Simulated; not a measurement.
Given this structure:

```
Si O
1.0
    10.21700    0.00000    0.00000
     0.00000    7.95790    0.00000
     0.00000    0.00000    4.95650
Si O
8 16
Direct
  0.10183 0.35660 0.50000
  0.89817 0.64340 0.50000
  0.89817 0.85660 0.00000
  0.10183 0.14340 0.00000
  0.60183 0.85660 0.00000
  0.39817 0.14340 0.00000
  0.39817 0.35660 0.50000
  0.60183 0.64340 0.50000
  0.07933 0.19059 0.68477
  0.92067 0.80941 0.68477
  0.92067 0.69059 0.18477
  0.07933 0.30941 0.18477
  0.25000 0.42453 0.54157
  0.75000 0.57547 0.54157
  0.00000 0.50000 0.59431
  0.00000 0.00000 0.09431
  0.57933 0.69059 0.18477
  0.42067 0.30941 0.18477
  0.42067 0.19059 0.68477
  0.57933 0.80941 0.68477
  0.75000 0.92453 0.04157
  0.25000 0.07547 0.04157
  0.50000 0.00000 0.09431
  0.50000 0.50000 0.59431
```

Give a crystallographic description of this input.

Formula: SiO₂. Its lattice is body-centred orthorhombic, its space group Ima2 (No. 46). There are 24 atoms in the cell: 8 Si, 16 O. The polyhedra are SiO4 tetrahedra; they share corners. Si is linked to four O in a tetrahedral arrangement at 1.61 to 1.62 Å. The coordination shell of O holds two Si in a bent arrangement at 1.61 to 1.62 Å. The bonds build a three-dimensional framework.

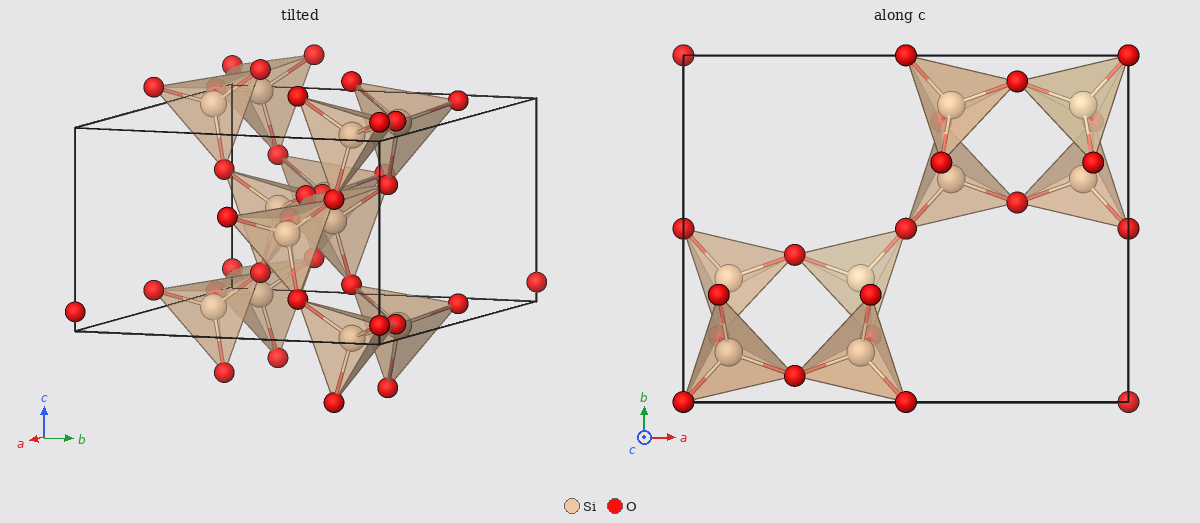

Figure: polyhedral view slightly off an axis and along the c axis. Thin lines show the conventional unit cell, with boundary atoms drawn in all their periodic places. Some atoms of the next cells are drawn as well. Colours: silicon light orange, oxygen red.

Starting structure: a structure as deposited in the Crystallography Open Database. Earlier steps of the study, as a rule a relaxation of our own, may have changed the cell and positions, so they can lie some per cent off the listed ones. A calculation with the program used it as input.

Timing: a run of the LDA single point behind this (12 atoms in its input) took 4.8 s of wall time on 2 threads of virtual AMD Turin (Zen 5), with a peak memory of 0.47 GiB. Launch command: `dft run input.yaml --threads 2 --pin off --max-ram 5120MiB --backend cpu --events-out ev --progress --plain --runs-dir out`. The host was shared, so the time is rough. The program was a development build.
